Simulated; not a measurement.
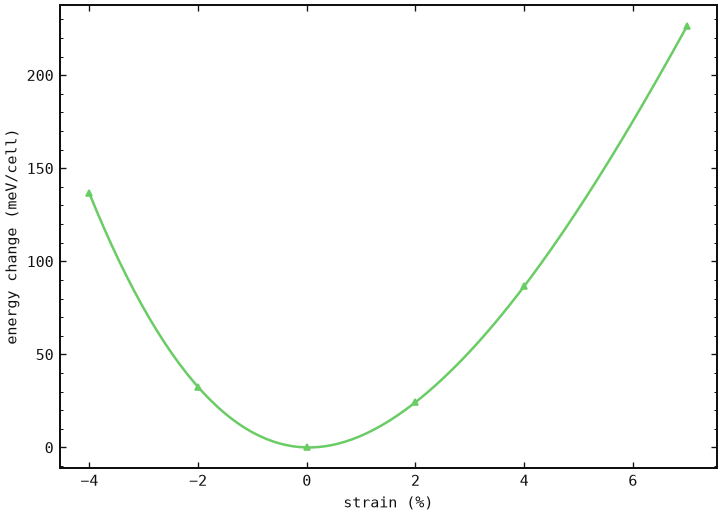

Plotted: energy change against strain for GeS (a slab or sheet, periodic in two directions).

Structure:
```
CELL_PARAMETERS angstrom
3.68880 0.00000 0.00000
0.00000 4.27940 0.00000
0.00000 0.00000 31.35070
ATOMIC_POSITIONS crystal
Ge 0.75000 0.62769 0.45927
S 0.25000 0.01235 0.46555
S 0.75000 0.51235 0.53445
Ge 0.25000 0.12769 0.54073
```

Calculation: a free-standing sheet under strain in its plane, atoms relaxed at each strain, energy counts from the given unstrained cell, the sheet is isolated along c, plane waves with PAW datasets, Γ-centred k mesh. Level: PBE with D3(BJ), no spin polarisation.

```json
{"setting": "wave cutoff", "value": "420 eV"}
{"setting": "k mesh", "value": "8×6×1"}
{"setting": "occupations", "value": "Gaussian"}
{"setting": "smearing width", "value": "0.02 eV"}
{"setting": "boundary", "value": "isolated"}
{"setting": "strain kind", "value": "biaxial"}
```

Is the given structure stable along this path?

Answer. Yes: the energy rises on both sides of the starting structure, which is therefore a minimum along this path.

Caveats: gap smaller between mesh points; xc potential rough in thin density.

Wall-clock times with 4 atoms in the input: PBE+D3(BJ) relaxation (5 runs), 51 to 94 s each; PBE+D3(BJ) cell relaxation, 2 min. They ran on 2 threads of Arm Neoverse V1. This isn't a like-for-like benchmark. The hosts were shared, and the program was a development build.
